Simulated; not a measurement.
System: Ge, space group Fd-3m (No. 227).

The given structure:
```
CELL_PARAMETERS angstrom
5.67501 0.00000 0.00000
0.00000 -5.67501 0.00000
0.00000 0.00000 -5.67501
ATOMIC_POSITIONS crystal
Ge 0.50000 0.00000 0.00000
Ge 0.00000 0.50000 0.00000
Ge 0.00000 0.00000 0.50000
Ge 0.50000 0.50000 0.50000
Ge 0.75000 0.75000 0.75000
Ge 0.25000 0.25000 0.75000
Ge 0.25000 0.75000 0.25000
Ge 0.75000 0.25000 0.25000
```

Computed with an electronic-structure code: one atom of a crystal moved along a line, all else fixed, by plane-wave density functional theory with PAW datasets, free energies less that of the undisturbed cell; scalar-relativistic. Level: r2SCAN, no spin polarisation.

wave cutoff 500 eV; k mesh 6×6×6; occupations Gaussian; smearing width 0.03 eV; k shift (0, 0, 0) (mesh steps); start relaxed; moved atom 1; direction (0.5774, 0.5774, 0.5774) (Cartesian unit vector).

Describe the result: the energy change against displacement. The displacement takes the values −0.45, −0.15, 0.00, 0.30 Å.

The energy rises on both sides of the starting structure, which is therefore the lowest of these points. The energy change is 0.8027 eV/cell at displacement −0.45 Å and 0.6972 eV/cell at 0.30 Å; the lowest computed point is at displacement 0.00 Å (0.0000 eV/cell), and no other minimum shows.

| displacement (Å) | energy change (eV/cell) |
| --- | --- |
| −0.45 | 0.8027 |
| −0.15 | 0.1174 |
| 0.00 | 0.0000 |
| 0.30 | 0.6972 |

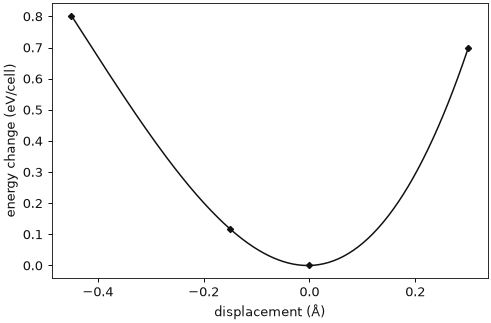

Keep in mind: gap closes along the scan on a mesh chosen for the insulator; narrow smearing for a metal.

Time and hardware: 4 of the runs behind this (r2SCAN single point; inputs of 8 atoms) took 54 s to 1.9 min of wall time each, on one thread of Intel Xeon at 2.5 GHz (Skylake/Cascade Lake). Launch command: `dft run input.yaml --threads 1 --pin off --max-ram 2560MiB --backend cpu --events-out ev --progress --plain --runs-dir out`. The hosts were shared with other jobs. The program was a development build.
